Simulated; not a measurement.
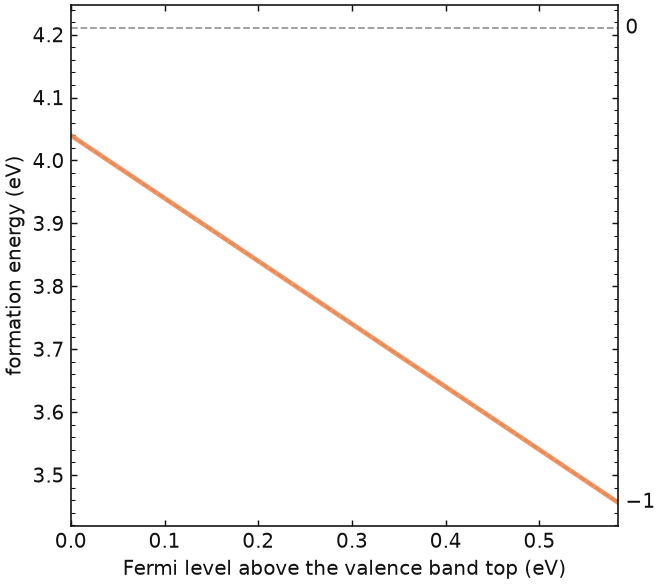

Method: charge states of a point defect in a periodic supercell, each relaxed, energies over the elements' standard states with the Fermi level at the host's valence band top, point-charge and potential alignment terms added, no band filling term, levels over that top; plane waves with PAW datasets; energies extrapolated to zero smearing. Level: PBE, allowed.

host atoms in supercell 16; wave cutoff 420 eV; k mesh 3×3×3; occupations Gaussian; smearing width 0.01 eV; k shift (0, 0, 0) (mesh steps); start displacement 0.06 Å; defect kind substitution; removed element Te; added element N; defect place (0.75, 0.75, 0.75) (fraction of the host cell vector); host gap 0.584 eV; static dielectric xx yy zz (12.6, 12.6, 12.6).

Cell as given: a = 4.680 Å, b = 4.680 Å, c = 4.680 Å, α = 60.00°, β = 60.00°, γ = 60.00°; 2 atoms.

Caption: Formation energy of each charge state against the Fermi level for substitution (removed Te, added N) in CdTe. The thick line follows the lowest charge state; the axis spans the host's computed gap.

Of the charges run, −1 is the lowest at every Fermi level in the gap, so no transition level between them lies inside it. Of the charges run, the lowest is −1 at the valence band top, −1 at mid-gap and −1 at the conduction band bottom, 0.58 eV higher. With the Fermi level at mid-gap the formation energy is 3.7 eV against the elements' standard states.

Caveats: a crossing between the sampled k points may be missed; the gap is small or closes, and spin-orbit coupling could change it; charged cell in a neutralising background; coarse k mesh; narrow smearing for a metal; odd k mesh can miss points on the zone edge; potential alignment in doubt; random start near the defect, other minima possible; small supercell.

Wall time of the runs with 16 atoms in the input: PBE single point, 9.7 s; PBE relaxation (2 runs), 6.9 to 21 min each. They ran on 4 threads of Intel Xeon 6975P-C (Granite Rapids). Launch command: `dft run input.yaml --threads 4 --pin off --max-ram 8192MiB --backend cpu --events-out ev --progress --plain --runs-dir out`. Each time covers all that its run computed. The machines were shared, and the program was a development build.
